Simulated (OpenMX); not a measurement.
## Energy of Pt along an even scaling of the cell

System: Pt (Fm-3m, 1 atom in the cell).
Method: Kohn-Sham DFT of a periodic cell, PBE, OpenMX 2013 PBE set, no spin polarisation (OpenMX 3.8.5).

The 7 runs differ only in the geometry, by an even scaling of the cell at fixed fractional positions. The structure derives from an entry of the Crystallography Open Database.

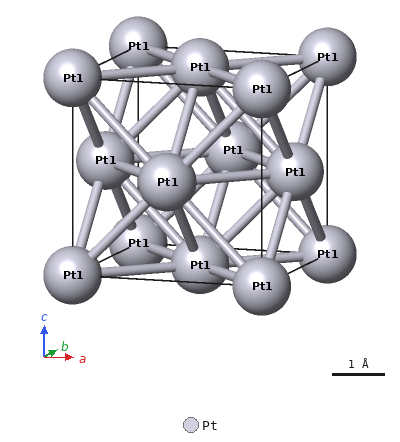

Figure 1. The structure of run 4 (ball-and-stick view of the cell 4 times as large as that of the calculation, set on its symmetry axes, seen slightly off an axis; atoms are numbered from 1 in the order of the input). An atom can appear more than once, as a periodic image.

### Input of run 4
```
System.CurrrentDirectory             ./
System.Name                          Pt
DATA.PATH                            ./DFT_DATA13
level.of.stdout                      1
level.of.fileout                     0
Species.Number                       1
<Definition.of.Atomic.Species
  Pt  Pt7.0-s3p2d2f1         Pt_PBE13
Definition.of.Atomic.Species>

Atoms.Number                         1
Atoms.SpeciesAndCoordinates.Unit     FRAC
<Atoms.SpeciesAndCoordinates
    1  Pt    0.0000000000    0.0000000000    0.0000000000   8.000  8.000
Atoms.SpeciesAndCoordinates>

Atoms.UnitVectors.Unit               Ang
<Atoms.UnitVectors
     0.0000000000    1.9609000000    1.9609000000
     1.9609000000    0.0000000000    1.9609000000
     1.9609000000    1.9609000000    0.0000000000
Atoms.UnitVectors>

scf.XcType                           GGA-PBE
scf.SpinPolarization                 off
scf.ElectronicTemperature            580.226
scf.energycutoff                     400.0
scf.maxIter                          100
scf.EigenvalueSolver                 band
scf.Kgrid                            13 13 13
scf.Mixing.Type                      rmm-diisk
scf.Init.Mixing.Weight               0.05
scf.Min.Mixing.Weight                0.001
scf.Max.Mixing.Weight                0.3
scf.Mixing.History                   25
scf.Mixing.StartPulay                8
scf.criterion                        1.0e-8
MD.Type                              nomd
```

Command:
```bash
openmx Pt.dat -nt 1 > Pt.std
```

Lattice vectors (Å) and fractional positions of run 4:
```
   0.000000    1.960900    1.960900
   1.960900    0.000000    1.960900
   1.960900    1.960900    0.000000
Pt  0.000000  0.000000  0.000000
```

Run 6 has the same physical settings and fractional positions; its lattice vectors (Å) are:
```
   0.000000    1.986704    1.986704
   1.986704    0.000000    1.986704
   1.986704    1.986704    0.000000
```

### Results, with one run withheld

| run | volume per atom (Å³) | free energy per atom, from the lowest run given (meV) |
| --- | --- | --- |
| 1 | 14.175 | 153.81 |
| 2 | 14.477 | 95.43 |
| 3 | 14.778 | 52.49 |
| 4 | 15.080 | 22.38 |
| 5 | 15.381 | 4.33 |
| 6 | 15.683 | ? |
| 7 | 15.985 | 0.00 |

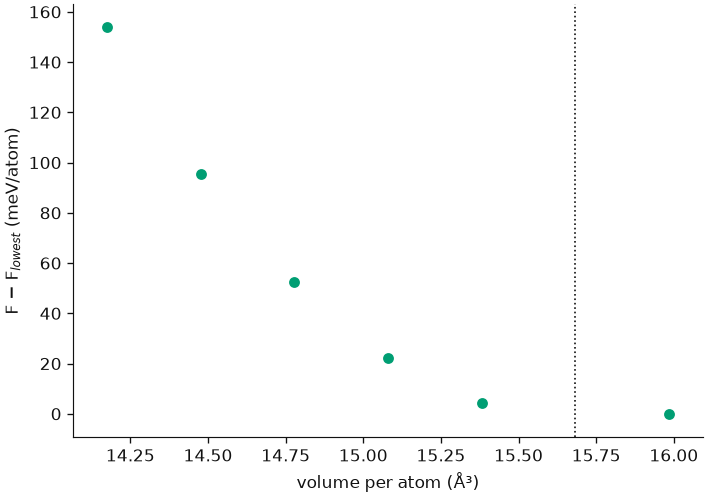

Figure 2. Free energy per atom of the runs given; the dotted line marks run 6.

Estimate the energy of run 6 from the others.

A cubic polynomial in V^(−2/3) (the Birch–Murnaghan form), fitted to the 6 runs given, misses them by at most 0.15 meV per atom. With x = V^(−2/3) − 0.16471 Å⁻², it reads F = 32.791 + 12942 x + 1.1787e+06 x² + 1.1626e+06 x³ (meV per atom). At run 6 it gives −2.71 meV per atom, and the run itself gives −2.53. The fit has its minimum at 15.747 Å³ per atom, where V d²F/dV² gives 266 GPa: the bulk modulus at this level, since symmetry fixes the shape and the positions.

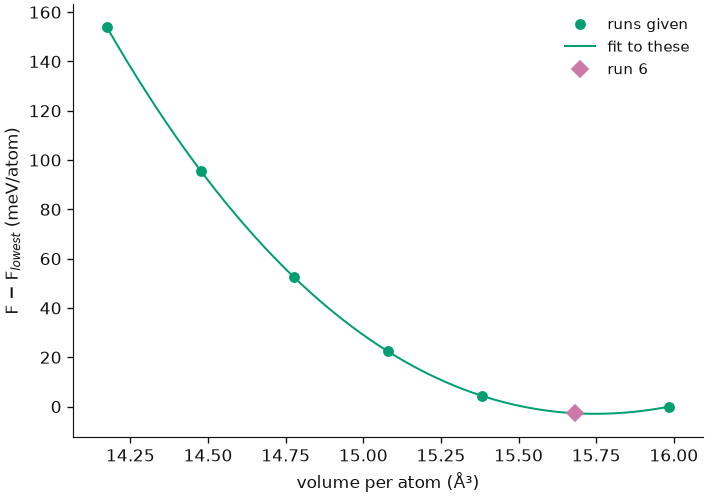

Figure 3. The fit and the withheld run.

### Some lines of the output (run 6)
```
[...]
  Cell_Volume =    105.834236689456 (Bohr^3)
        Total energy (Hartree) at MD = 1
   kloop=0
   kloop=1
   kloop=1098
```

Notes: Spin–orbit coupling is left out, which matters for Pt. With a small basis of atomic orbitals these values can differ much from converged plane-wave results.

Run times: 7 timed runs behind this (PBE single point) took 86 s to 4.8 min of wall time each (median 2 min), on one thread of Arm Neoverse V1 or Intel Xeon Platinum 8488C (Sapphire Rapids). The hosts were shared, so the times are rough.
